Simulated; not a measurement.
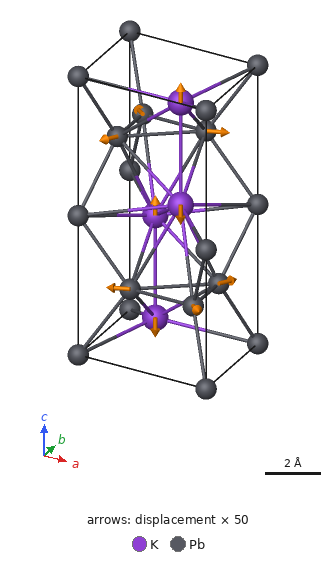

This is a relaxation of solid KPb₂ (set up in P6_3/mmc). The starting structure is drawn; orange arrows show the displacements (the part carried along by the change of the cell is left out), 50 times their true length.

The picture is a ball-and-stick view of the cell of the calculation, seen slightly off an axis.

Theory: DFT PBE+D3(BJ), scalar-relativistic, plane waves, PAW. (plane-wave cutoff 420 eV; k-point mesh 6 × 6 × 4; occupations gaussian; smearing width 0.1 eV; no spin polarisation; cell and atoms relaxed; force threshold 0.01 eV/Å; at most 80 steps)

Q: What happened in the run?

A: The energy falls by 0.101 eV per cell of the calculation in 4 accepted moves (5 points after the start). The largest force component goes from 0.075 to 0.0017 eV/Å. The pressure goes from −0.34 to 0.00 GPa. The SCF was repeated once at an unchanged geometry on a basis and grid sized afresh for the cell, which shifted the energy by 0.3 meV per cell of the calculation at most. The largest moves relative to the cell, 0.019 Å, are those of Pb atoms. Largest moves by element: Pb 0.019 Å, K 0.015 Å. The drawn cell changes as follows: a = b 6.781 → 6.630 Å (−2.2 %), c 10.570 → 10.932 Å (+3.4 %); the volume changes by −1.1 %. Among the contacts that change: K–K 3.896 → 4.060 Å, Pb–Pb 3.430 → 3.321 Å, K–Pb 3.976 → 3.892 Å, K–K 4.154 → 4.078 Å. The space group stays P6_3/mmc (No. 194).

Time and hardware: the PBE+D3(BJ) cell relaxation behind this (12 atoms in its input) took 4.9 min (wall time) on one thread of Arm Neoverse V1, with a peak memory of 0.94 GiB. Launch command: `dft run input.yaml --threads 1 --pin off --max-ram 2560MiB --backend cpu --events-out ev --progress --plain --runs-dir out`. The host was shared, so the time is rough. The program was a development build.
